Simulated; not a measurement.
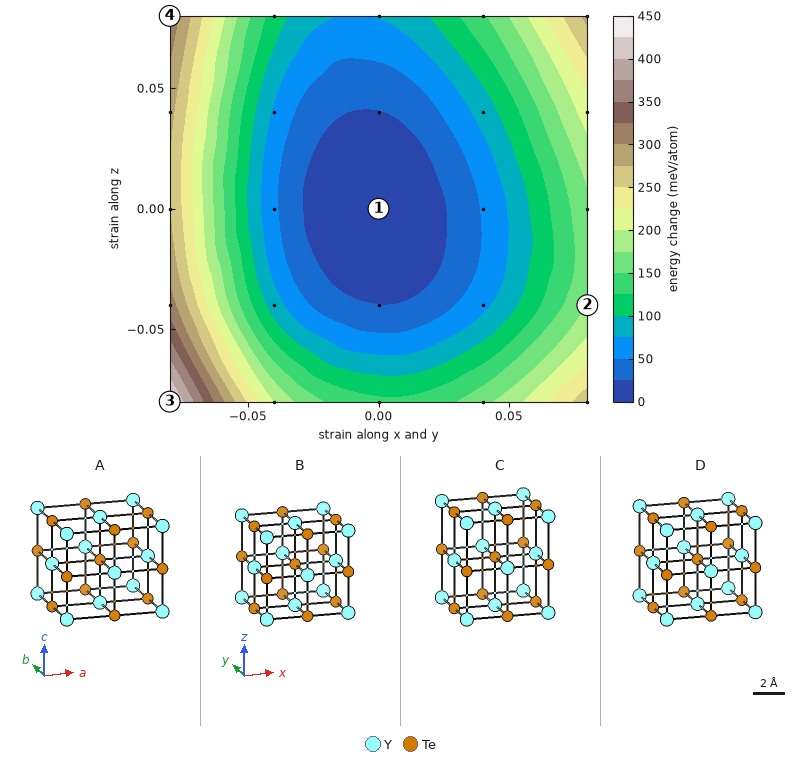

Energy scan for solid YTe (Fm-3m), in which the cell is strained equally along x and y and separately along z, with the atoms kept at their fractional coordinates. x, y and z are the Cartesian axes of the input. The map is interpolated between the computed points (dots). The frames are shuffled; each belongs to one numbered point. A ball-and-stick model of the conventional cell (4 times the calculation's cell), seen slightly off an axis. Lengths and directions refer to the drawn axes.

Computed with DFT PBEsol, scalar-relativistic, plane waves, PAW. (plane-wave cutoff 420 eV; k-point mesh 14 × 14 × 14; occupations gaussian; smearing width 0.15 eV; no spin polarisation). Energies (free energies at the smearing named) are counted from the cell as listed in its source, which wasn't relaxed.

Q: Which frame belongs to which numbered point?

A: Point 1 is frame D, at (0.000, 0.000) and 0 meV/atom; 2 is frame A, at (0.080, −0.040) and 176 meV/atom; 3 is frame B, at (−0.080, −0.080) and 429 meV/atom; 4 is frame C, at (−0.080, 0.080) and 318 meV/atom. In pairs of (strain along x and y; strain along z): the lowest computed point lies at (0.000, 0.000) (0 meV/atom), the highest at (−0.080, −0.080) (429 meV/atom).  Over the ranges scanned the energy rises more along the first axis, the in-plane strain. The pressure runs from −9.6 GPa at (0.080, 0.080) to 28.1 GPa at (−0.080, −0.080).

Time and hardware: 25 of the runs behind this (PBEsol single point; inputs of 2 atoms) needed 5.9 to 38 s of wall time each (median 23 s), on one thread of Arm Neoverse N1 or Arm Neoverse V2. Launch command: `dft run input.yaml --threads 1 --pin off --max-ram 2560MiB --backend cpu --events-out ev --progress --plain --runs-dir out`. The hosts were shared, so the times are rough. The program was a development build.
